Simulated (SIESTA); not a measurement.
**Energy of GeSe2 along an even scaling of the cell**

System: GeSe2 (I-42d, 6 atoms in the cell).
Method: Kohn-Sham DFT of a periodic cell, PBEsol, PseudoDojo 0.4 standard, converted to PSML, no spin polarisation (SIESTA 5.4.2).

The 7 runs differ only in the geometry, by an even scaling of the cell at fixed fractional positions. The structure derives from a Materials Project entry.

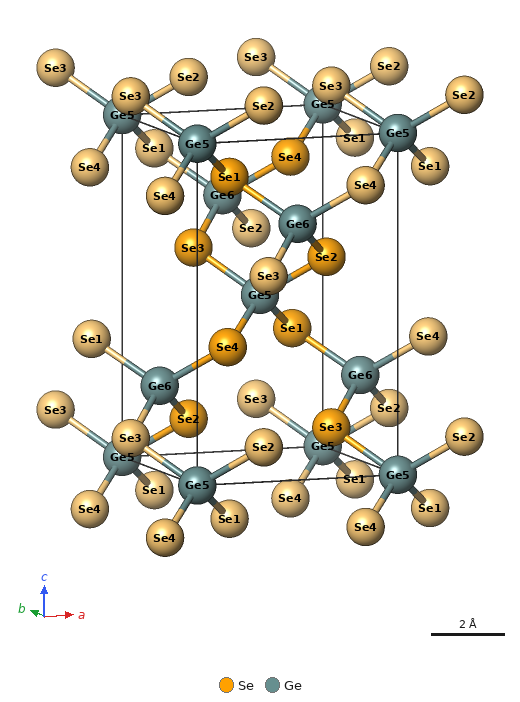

Figure 1. The structure of run 4 (ball-and-stick view of the cell 2 times as large as that of the calculation, set on its symmetry axes, seen at an oblique angle; neighbours outside the cell are drawn fainter; atoms are numbered from 1 in the order of the input). An atom can appear more than once, as a periodic image.

## Input of run 4
```
SystemName                      GeSe2
SystemLabel                     GeSe2
NumberOfSpecies                 2
NumberOfAtoms                   6
%block ChemicalSpeciesLabel
  1  34 Se
  2  32 Ge
%endblock ChemicalSpeciesLabel

LatticeConstant                 1.0 Ang
%block LatticeVectors
    -2.9683150457     2.9683150457     4.7856540259
     2.9683150457    -2.9683150457     4.7856540259
     2.9683150457     2.9683150457    -4.7856540259
%endblock LatticeVectors
AtomicCoordinatesFormat         Fractional
%block AtomicCoordinatesAndAtomicSpecies
     0.1129567800     0.1250000000     0.4879567800  1  Se
     0.8750000000     0.3629567800     0.9879567800  1  Se
     0.3750000000     0.8870432200     0.0120432200  1  Se
     0.6370432200     0.6250000000     0.5120432200  1  Se
     0.0000000000     0.0000000000     0.0000000000  2  Ge
     0.7500000000     0.2500000000     0.5000000000  2  Ge
%endblock AtomicCoordinatesAndAtomicSpecies

%block kgrid.MonkhorstPack
    4   0   0  0.0
    0   4   0  0.0
    0   0   4  0.0
%endblock kgrid.MonkhorstPack
XC.Functional                   GGA
XC.Authors                      PBEsol
PAO.BasisSize                   DZP
PAO.EnergyShift                 0.003 Ry
Mesh.Cutoff                     800 Ry
OccupationFunction              FD
ElectronicTemperature           0.05 eV
MaxSCFIterations                120
SCF.MustConverge                false
SCF.Mixer.Method                Pulay
SCF.Mixer.Weight                0.25
SCF.Mixer.History               8
SCF.DM.Tolerance                5.0e-05
SCF.H.Tolerance                 1.0e-03 eV
WriteForces                     true
Charge.Mulliken                 end
%block PAO.Basis
  Se 4
  n=4 0 2
    5.129 0.000
  n=4 1 2
    6.708 0.000
  n=3 2 2
    2.662 0.000
  n=4 2 1
    6.708
  Ge 4
  n=4 0 2
    5.960 0.000
  n=4 1 2
    8.130 0.000
  n=3 2 2
    3.189 0.000
  n=4 2 1
    8.130
%endblock PAO.Basis
```

Command:
```bash
siesta < GeSe2.fdf > GeSe2.out 2>&1
```

Lattice vectors (Å) and fractional positions of run 4:
```
  -2.968315    2.968315    4.785654
   2.968315   -2.968315    4.785654
   2.968315    2.968315   -4.785654
Se  0.112957  0.125000  0.487957
Se  0.875000  0.362957  0.987957
Se  0.375000  0.887043  0.012043
Se  0.637043  0.625000  0.512043
Ge  0.000000  0.000000  0.000000
Ge  0.750000  0.250000  0.500000
```

Run 5 differs from it as follows:
```diff
-    -2.9683150457     2.9683150457     4.7856540259
-     2.9683150457    -2.9683150457     4.7856540259
-     2.9683150457     2.9683150457    -4.7856540259
+    -2.9879733341     2.9879733341     4.8173480226
+     2.9879733341    -2.9879733341     4.8173480226
+     2.9879733341     2.9879733341    -4.8173480226
```

## Results, with one run withheld

```csv
run,volume per atom (Å³),"free energy per atom, from the lowest run given (meV)",pressure (GPa),gap on the mesh (eV)
1,26.424,37.37,5.49,1.79
2,26.986,20.85,3.96,1.74
3,27.548,9.39,2.61,1.69
4,28.111,3.25,1.43,1.64
5,28.673,?,?,?
6,29.235,0.00,−0.51,1.53
7,29.797,3.42,−1.42,1.45
```

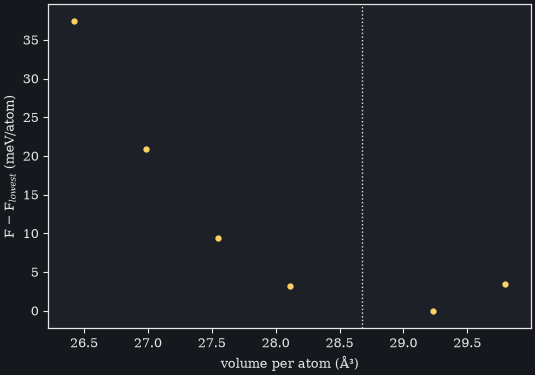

Figure 2. Free energy per atom of the runs given; the dotted line marks run 5.

What should run 5 give?

A cubic polynomial in V^(−2/3) (the Birch–Murnaghan form), fitted to the 6 runs given, misses them by at most 0.37 meV per atom. With x = V^(−2/3) − 0.10851 Å⁻², it reads F = 4.1202 + 3898.4 x + 8.9175e+05 x² + 1.3324e+07 x³ (meV per atom). At run 5 it gives −0.05 meV per atom, and the run itself gives 0.05. The slope of the fit gives a pressure −dF/dV of 0.35 GPa there, and the run prints 0.43 GPa. The two needn't agree exactly: the fit is approximate, and the printed stress carries an error of its own. The fit has its minimum at 28.892 Å³ per atom, where V d²F/dV² gives 44.5 GPa. Cell shape and fractional positions are held, so this is the stiffness under even scaling; the relaxed bulk modulus wasn't computed. The gap on the mesh goes, without turning, from 1.79 eV in run 1 to 1.45 eV in run 7; run 5 has 1.59 eV. These are gaps of this functional on this mesh, which can miss the band edges; they aren't the measured gap.

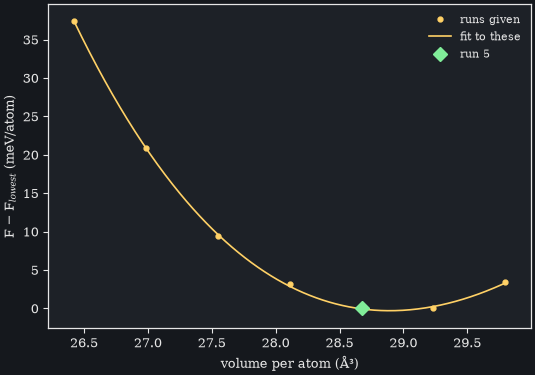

Figure 3. The fit and the withheld run.

## Some lines of the output (run 5)
```
[...]
outcell: Cell volume (Ang**3)        :    172.0368
stepf: Fermi-Dirac step function
siesta: Etot    =    -18033.250038
siesta: FreeEng =    -18033.250038
        iscf     Eharris(eV)        E_KS(eV)     FreeEng(eV)     dDmax    Ef(eV) dHmax(eV)
siesta: E_KS(eV) =           -18034.3430
siesta: E_KS - E_eggbox =    -18034.3430
siesta: Etot    =    -18034.343008
siesta: FreeEng =    -18034.343008
siesta:         Fermi =      -4.720960
siesta: Cell volume =        172.036837 Ang**3
    Orbital volume contribution        =           5.143046 eV
```

Notes: Points of doubt noted for this run: mulliken charges of long orbitals. With a small basis of atomic orbitals these values can differ much from converged plane-wave results.

Run times: 7 timed runs behind this (PBEsol single point; inputs of 6 atoms) needed 86 to 98 s of wall time each (median 89 s), on one thread of Arm Neoverse V1. The hosts were shared, so the times are rough.
